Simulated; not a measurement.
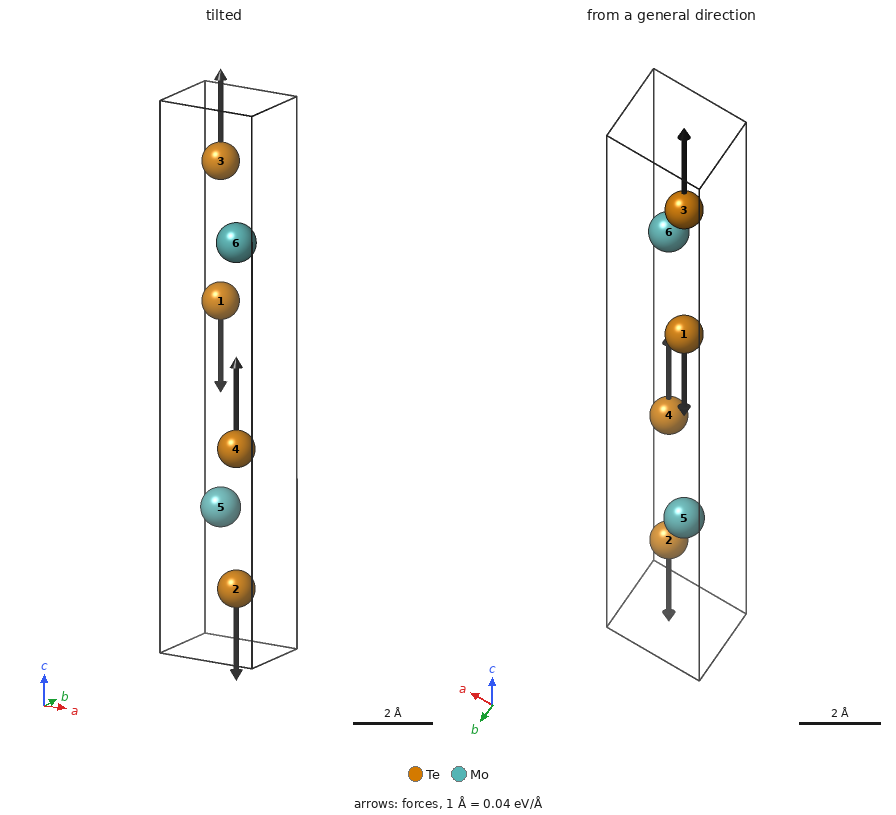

The image is a spheres-only drawing of a crystal, viewed slightly off an axis and from a general direction. The wireframe shows the simulation cell. The arrows are the computed forces on the atoms.

System: Te₂Mo. The calculation used an electronic-structure code, DFT, dielectric-dependent PBE0 (fraction 1/eps_inf of PBE), plane waves, PAW, with wavefunction cutoff 420 eV, a 6×6×2 grid in reciprocal space, no spin polarisation.

Q: Is the structure at a minimum of the energy?

A: No. The atoms still feel forces of up to about 0.076 eV/Å, above a usual threshold of 0.01 to 0.03 eV/Å.

Q: Where does the largest force act?

A: All Te atoms, about 0.076 eV/Å.

The structure was taken from a structure as deposited in the Crystallography Open Database. Earlier steps of the study may have refined or changed the cell and positions. The program was used for an electronic-structure calculation on it.

Time and hardware: the run behind this (6 atoms in its input) took 2.6 min on one NVIDIA H100 GPU, with 2 threads of AMD EPYC 7R13 (Zen 3). The host was shared, and the program was a development build.
